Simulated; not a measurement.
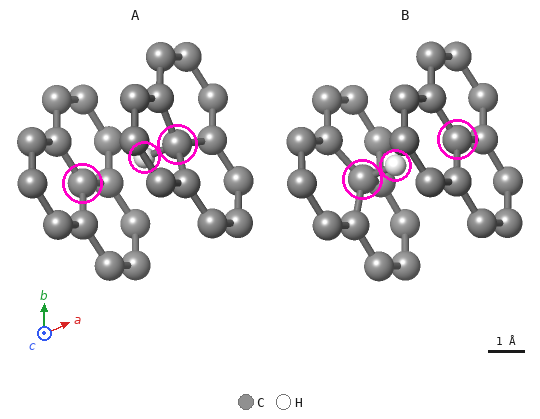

The two relaxed end points of a path for a defect cell of composition HC32 (33 atoms in the cell). A ball-and-stick model of the atoms within 3.9 Å of the middle of the path, seen along the c axis. The atoms that move most are ringed. Bonds to atoms that aren't drawn are left out.

Theory: DFT PBE+D3(BJ), scalar-relativistic, plane waves, PAW.

Settings: plane-wave cutoff 420 eV; k-point mesh 4 × 4 × 4; Gaussian smearing 0.1 eV; 5 movable images; climbing image.

**Predict the minimum-energy path and its barrier.**

The two ends have the same energy, and the highest point, image 3, lies 0.48 eV above the start. The H atom travels furthest, 0.65 Å from end to end, along −a, on a straight line. It doesn't move alone: C (0.35 Å), C (0.35 Å) move with it. Breaking: C–H (1.13 → 2.13 Å). Forming: C–H (2.13 → 1.13 Å). The band is converged.

Energies of the converged images:

```csv
image,path (Å),E (eV)
0,0.00,0.000
1,0.21,0.032
2,0.42,0.216
3,0.63,0.476
4,0.83,0.216
5,1.04,0.032
6,1.25,0.000
```

The geometry at the top of the path:

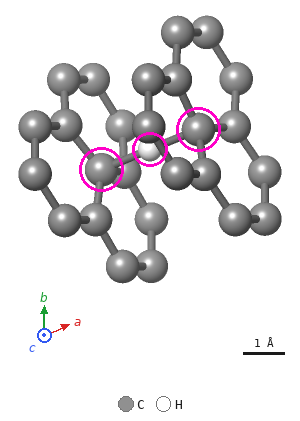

Limits of the set-up: the periodic images lie only 7.1 Å apart, so the values are limited by the cell's size.

A run of the PBE+D3(BJ) path search behind this (33 atoms in its input) took 9.1 min (wall time) on 4 threads of Intel Xeon Platinum 8488C (Sapphire Rapids), with a peak memory of 3.7 GiB. The command was `dft run input.yaml --threads 4 --pin off --max-ram 8192MiB --backend cpu --events-out ev --progress --plain --runs-dir out`. The host was shared, so the time is rough. The program was a development build.
